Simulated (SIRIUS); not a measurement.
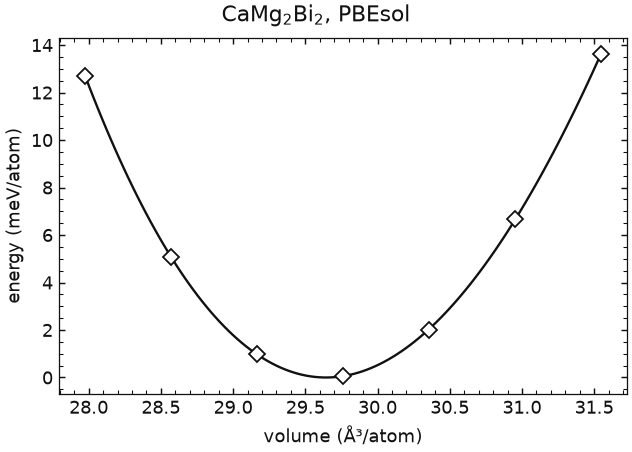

Caption: Energy against volume for CaMg₂Bi₂, space group P-3m1 (No. 164).

A third-order Birch–Murnaghan fit gives V0 = 29.64 Å³/atom, B0 = 39.5 GPa and B′ = 3.9. The energy is 12.70 meV/atom at volume 27.98 Å³/atom and 13.61 meV/atom at 31.55 Å³/atom; the lowest computed point is at volume 29.76 Å³/atom (0.08 meV/atom).

How it was computed, with SIRIUS 7.12.0: all-electron LAPW DFT, no spin polarisation; energies at scaled volumes of the given cell, shape and fractions fixed, counted from the fit's minimum, third-order Birch-Murnaghan fit. Level: PBEsol.

- k mesh: 7×7×4
- occupations: Fermi–Dirac
- smearing width: 0.05 eV
- potentials: all electron FP LAPW
- program settings: basis apw+lo standard, gk cutoff 3.41 1/bohr, pw cutoff 20 1/bohr

Structure:
```xyz
5
Lattice="4.7300 0.0000 0.0000 -2.3650 4.0963 0.0000 0.0000 0.0000 7.6800" Properties=species:S:1:pos:R:3 pbc="T T T"
Bi    2.3650    1.3654    5.8199
Bi    0.0000    2.7309    1.8601
Ca    0.0000    0.0000    0.0000
Mg    2.3650    1.3654    2.8424
Mg    0.0000    2.7309    4.8376
```

Caveats: spin-orbit coupling left out, heavy elements; the atomic fractions, and in a volume scan the shape, are frozen while scaling, which makes layered, chain and framework solids too stiff.

Run time: the PBEsol equation of state behind this (5 atoms in its input) took 34 min of wall time on 2 threads of Arm Neoverse V2. The host was shared, so the time is rough.
